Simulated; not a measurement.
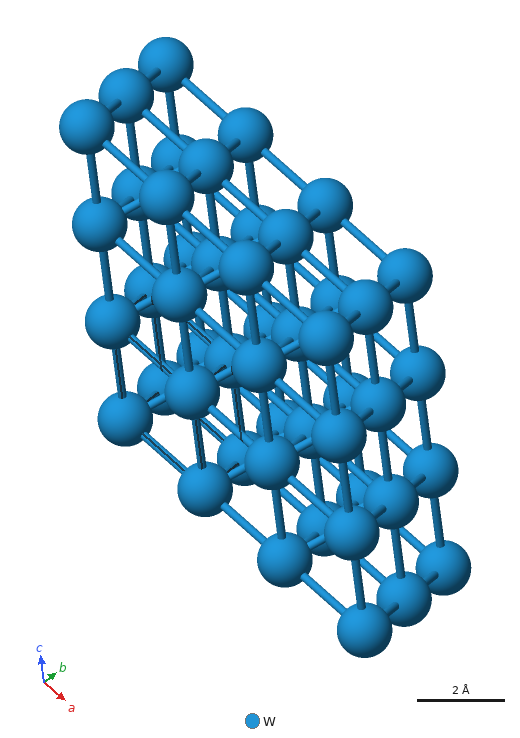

An orthographic ball-and-stick view of the structure, slightly off an axis. The solid frame is a single simulation cell within a 3×2×3 block.

Input deck:
```yaml
crystal:
  lattice:
    - [-1.567350625, 1.5973, 1.567350625]
    - [1.627249375, -1.5973, 1.627249375]
    - [1.567350625, 1.5973, -1.567350625]
  atoms:
    - { symbol: W, position: [0.0, 0.0, 0.0] }
basis:
  ecutwfc: 420
kpoints:
  mp_grid: { grid: [20, 20, 20] }
hamiltonian:
  xc: pbe
scf:
  occupations: { method: gaussian, width: 0.15 }
output:
  forces: true
  stress: true
  eigenvalues: true
```
Run as:
```sh
dft run input.yaml --threads 1 --pin off --max-ram 2560MiB --backend cpu --events-out ev --progress --plain --runs-dir out
```

Method used: DFT PBE, scalar-relativistic, plane waves, PAW. It ran with a cutoff energy of 420 eV, 20×20×20 k-mesh, Gaussian smearing of 0.15 eV, no spin polarisation.

**What is the electronic character?**

A metal: bands cross the Fermi level.

**What is the computed pressure?**

The computed pressure is -2.7 GPa (stretched: it would shrink). The stress isn't hydrostatic: its largest component is 5.3 GPa in size.

The initial geometry was a measured structure from the Crystallography Open Database. The cell was then strained or its atoms displaced on purpose. It went into a calculation with the program.

The PBE single point behind this needed 12 s of wall time on one thread of Arm Neoverse V1, with a peak memory of 0.47 GiB. The host was shared, so the time is rough. The program was a development build.
